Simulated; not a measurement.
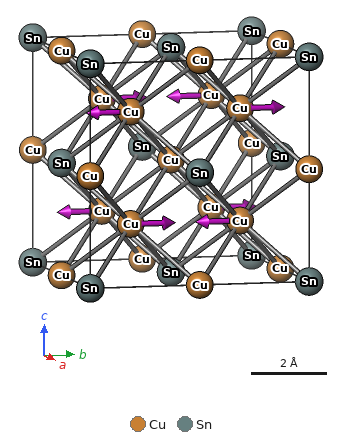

Lattice vibrations of a crystal of Cu₃Sn relaxed at 7 GPa, space group Fm-3m (No. 225), at the zone centre. The optical levels lie at 135 (×3), 142 (×3), 196 (×3) cm⁻¹. One mode is drawn. The purple arrows give the relative displacements of the atoms. A ball-and-stick model of the conventional cell (4 times the calculation's cell), seen slightly off an axis. Lengths and directions refer to the drawn axes.

Computed with DFT PBE, scalar-relativistic, plane waves, PAW. (plane-wave cutoff 420 eV; k-point mesh 12 × 12 × 12; occupations fermi dirac; smearing width 0.15 eV; target pressure 7 GPa; no spin polarisation)

The frequencies depend somewhat on the k-mesh and the smearing.

> Which of these frequencies is the drawn mode's?

The level at 142 cm⁻¹. This is the T₂g mode (triply degenerate; one member of the set is drawn), optical level 2 of 3, counted from below, Raman-active by symmetry. The Cu (4b) and Sn atoms stay at rest; atoms of one kind move against one another, with no net shift of their sublattice.

Timing: the PBE phonon run behind this took 3.1 min of wall time on one thread of Arm Neoverse V1, with a peak memory of 1.5 GiB. The command was `dft run input.yaml --threads 1 --pin off --max-ram 3072MiB --backend cpu --events-out ev --progress --plain --runs-dir out`. The host was shared, so the time is rough. The program was a development build.
